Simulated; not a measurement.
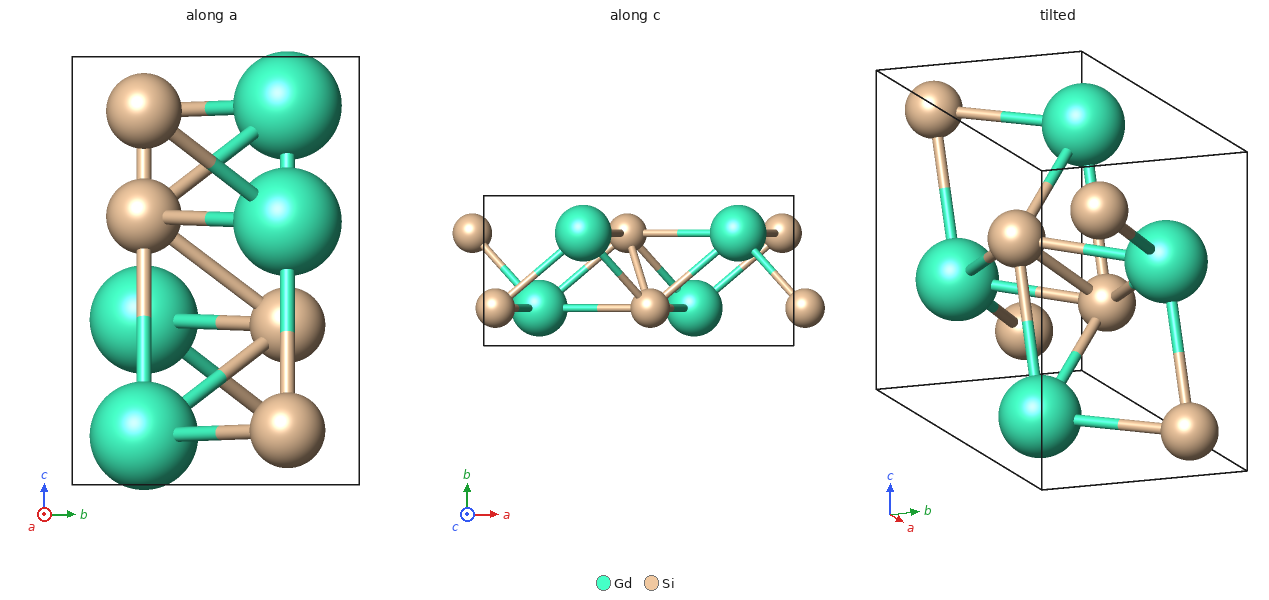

We look at a ball-and-stick model of the crystal along the a axis, along the c axis and slightly off an axis. The parallelepiped is the conventional unit cell.

Edges and angles: a = 7.973 Å, b = 3.858 Å, c = 5.753 Å, α = 90.00°, β = 90.00°, γ = 90.00°.

Bond cut-offs: Gd–Si up to 3.75 Å, Si–Si up to 2.58 Å (cut-off distances).

> Count the atoms and give the formula.

GdSi. The cell holds 4 Gd, 4 Si, counting shared atoms by their share.

> Identify the space group.

Pnma (No. 62), with Gd on 4c and Si on 4c.

> Describe the connectivity.

The bonds build a three-dimensional framework.

Origin of the cell: a structure as deposited in the Crystallography Open Database. Earlier steps of the study may have refined or changed the cell and positions. It went into a calculation with the program.

Time and hardware: the run behind this (8 atoms in its input) took 9.1 min of wall time on 4 threads of Intel Xeon Platinum 8375C (Ice Lake), with a peak memory of 2 GiB. The host was shared, and the program was a development build.
